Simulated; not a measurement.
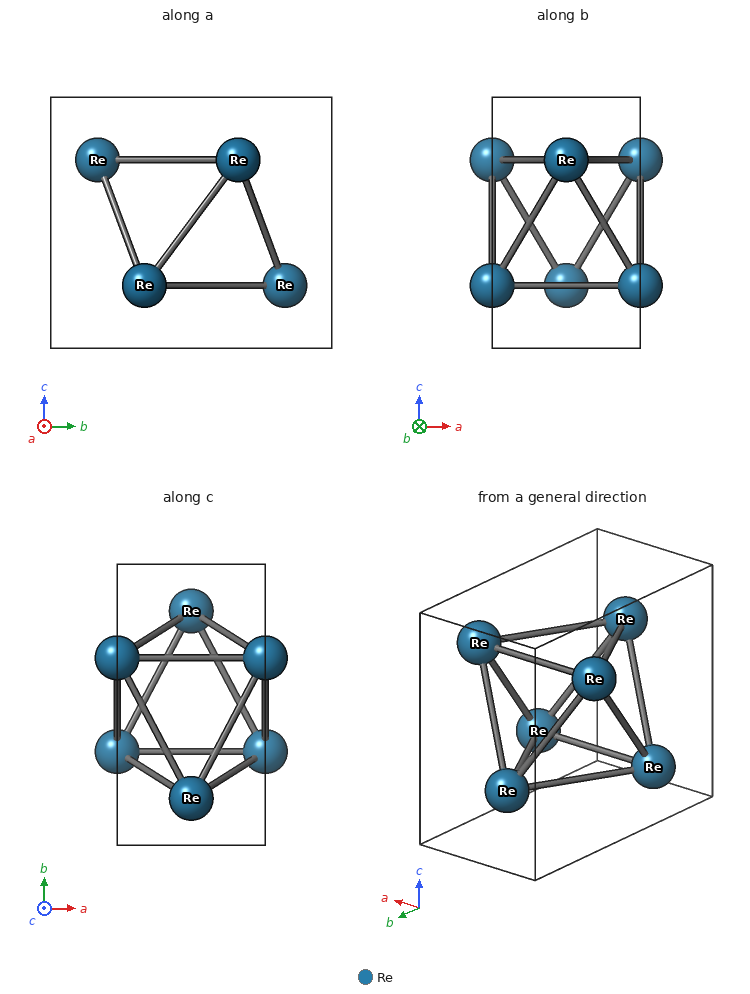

Ball-and-stick drawing of the structure, looking along the a axis, along the b axis, along the c axis and from a general direction. The parallelepiped is the conventional unit cell.

The cell is given by a = 2.641 Å, b = 5.005 Å, c = 4.474 Å, α = 90.00°, β = 90.00°, γ = 90.00°.

What is the number of atoms per cell?

4 (rhenium), counting shared atoms by their share.

Which of the Bravais lattices applies?

Base-centred orthorhombic.

Is the bonded network molecular, chain-like, layered or three-dimensional?

The bonds build a three-dimensional framework.

Provenance: a structure listed in the Materials Project. The cell was then strained or its atoms displaced on purpose. The program was used for an electronic-structure calculation on it.

At this level of theory the cell isn't at rest (stretched, at -10 GPa), so its distances can differ from those at equilibrium, the more so the softer the solid.

The LDA single point behind this (2 atoms in its input) took 12 s of wall time on one thread (processor not recorded). The program was a development build.
